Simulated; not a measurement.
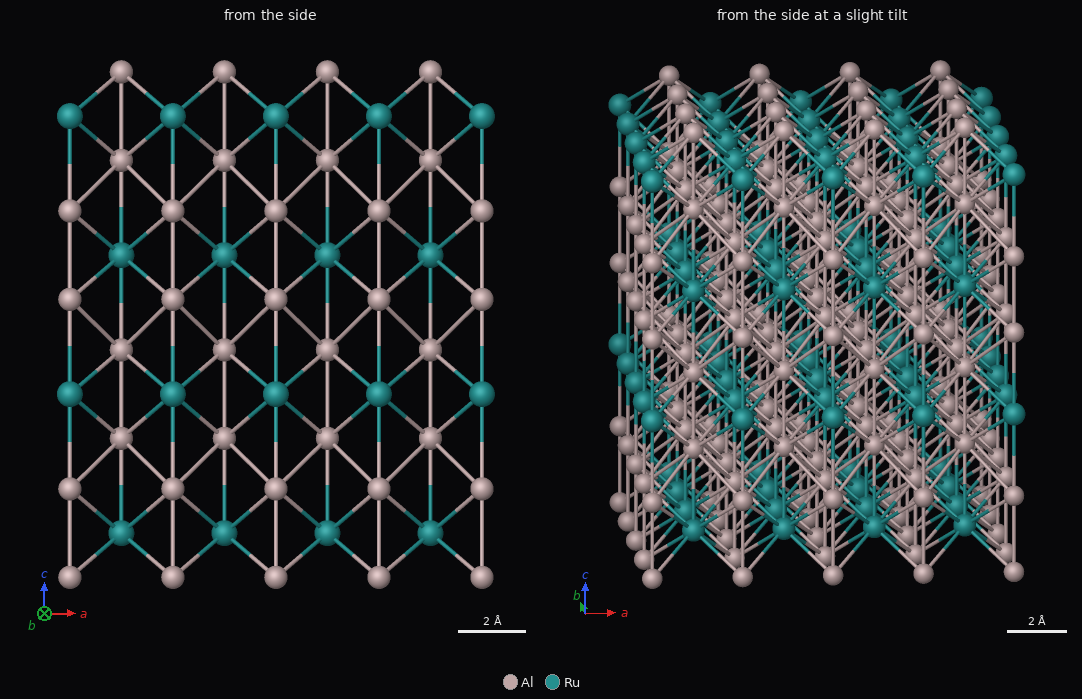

A ball-and-stick picture of a periodic slab, seen from the side and from the side at a slight tilt. The surface normal points up in side views; the vacuum is left out. 4×4 cells are drawn in the plane, with atoms at the edges repeated.

The cell holds 8 Al, 4 Ru.

How is each face terminated?

The top face ends in Al, the bottom face in Al. The two faces are alike.

What height do the atoms span?

About 15 Å from the lowest to the highest atom.

State the number of planes and their content from above.

Twelve planes: Al / Ru / Al / Al / Ru / Al / Al / Ru / Al / Al / Ru / Al.

The cell started as a structure listed in the Materials Project. The crystal was then opened or pressed together across a cut. An electronic-structure calculation with the program was run on it.

Time and hardware: the PBEsol single point behind this (12 atoms in its input) took 21 s of wall time on 2 threads of Intel Xeon Platinum 8488C (Sapphire Rapids), with a peak memory of 0.92 GiB. The host was shared, and the program was a development build.
